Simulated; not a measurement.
Take the following structure.

```
Si Ge H
1.0
    13.47392    0.00000    0.00000
     0.00000    7.77917    0.00000
    -4.49131    0.00000    6.35167
Si Ge H
28 4 2
Direct
  0.37211 0.74773 0.37123
  0.88018 0.73785 0.88348
  0.75024 0.75271 0.99745
  0.25613 0.75767 0.50944
  0.50080 0.50000 0.50153
  0.01521 0.50000 0.04608
  0.25613 0.24233 0.50944
  0.25024 0.74729 0.99745
  0.62364 0.00000 0.88876
  0.62772 0.50000 0.37884
  0.87211 0.75227 0.37123
  0.88018 0.26215 0.88348
  0.15172 0.50000 0.45018
  0.62835 0.50000 0.87749
  0.87211 0.24773 0.37123
  0.38018 0.23785 0.88348
  0.25024 0.25271 0.99745
  0.75613 0.25767 0.50944
  0.00080 0.00000 0.50153
  0.51521 0.00000 0.04608
  0.75613 0.74233 0.50944
  0.75024 0.24729 0.99745
  0.12364 0.50000 0.88876
  0.12772 0.00000 0.37884
  0.37211 0.25227 0.37123
  0.38018 0.76215 0.88348
  0.65172 0.00000 0.45018
  0.12835 0.00000 0.87749
  0.49624 0.00000 0.50751
  0.49843 0.50000 0.99837
  0.99624 0.50000 0.50751
  0.99843 0.00000 0.99837
  0.23731 0.50000 0.71177
  0.73731 0.00000 0.71177
```

### Give a crystallographic description of this input.

The compound is Si14Ge2H. Symmetry: Cm (No. 8), base-centred monoclinic lattice. It has 34 atoms to the cell (28 Si, 4 Ge, 2 H). Neighbours within bonding distance: Si 4 to 5 (mean 4.1), Ge 4 and H 1.

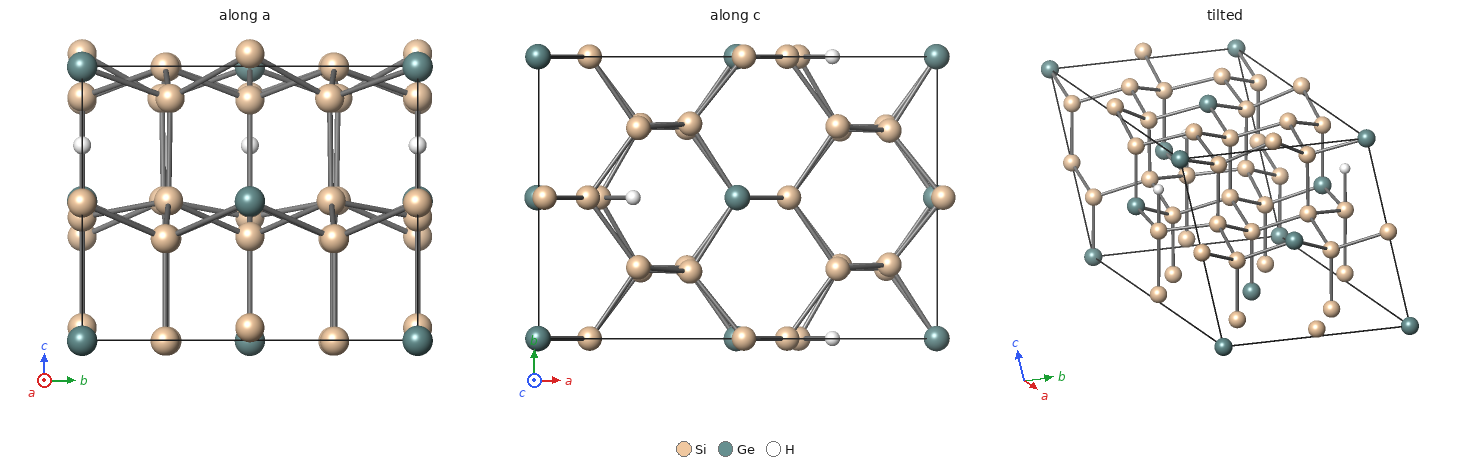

The image is a ball-and-stick drawing of a crystal, viewed along the a axis, along the c axis and slightly off an axis. The lines enclose the conventional unit cell; boundary atoms appear with their images.

Source of the structure: a structure listed in the Materials Project, repeated into a supercell with a point defect put in. Later steps of the study changed the cell or its atoms. The program was used for an electronic-structure calculation on it.

Timing: the PBE path search behind this (17 atoms in its input) took 12 min of wall time on 4 threads of virtual AMD Turin (Zen 5), with a peak memory of 2.1 GiB. The command was `dft run input.yaml --threads 4 --pin off --max-ram 10240MiB --backend cpu --events-out ev --progress --plain --runs-dir out`. The host was shared, so the time is rough. The program was a development build.
